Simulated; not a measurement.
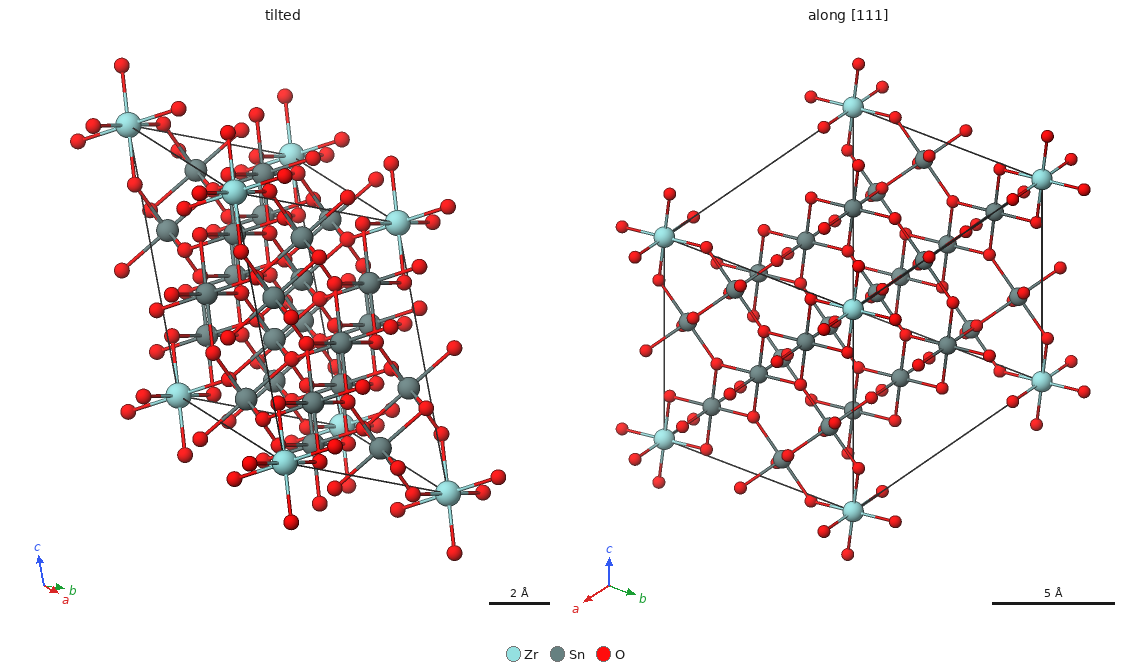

Structure drawing (ball-and-stick), viewed slightly off an axis and along [111]. The simulation cell is drawn as a box. Some neighbours outside the box are added.

Notes on the structure:

The structure is one of ZrSn15O32. It has 48 atoms to the cell (1 Zr, 15 Sn, 32 O). The neighbours of Zr are six O in a distorted octahedral arrangement at about 2.1 Å. Each Sn is bonded to six O in a distorted octahedral arrangement at about 2.1 Å. Not all metal-metal contacts are counted. The bonds build a three-dimensional framework.

The model was built from a structure listed in the Materials Project, repeated into a supercell with a point defect put in. The atoms were relaxed in a fixed cell with DFT PBE, scalar-relativistic, plane waves, PAW.

The PBE relaxation behind this (48 atoms in its input) took 72 s (wall time) on 4 threads of Arm Neoverse V1, with a peak memory of 2.9 GiB. The host was shared, so the time is rough. The program was a development build.
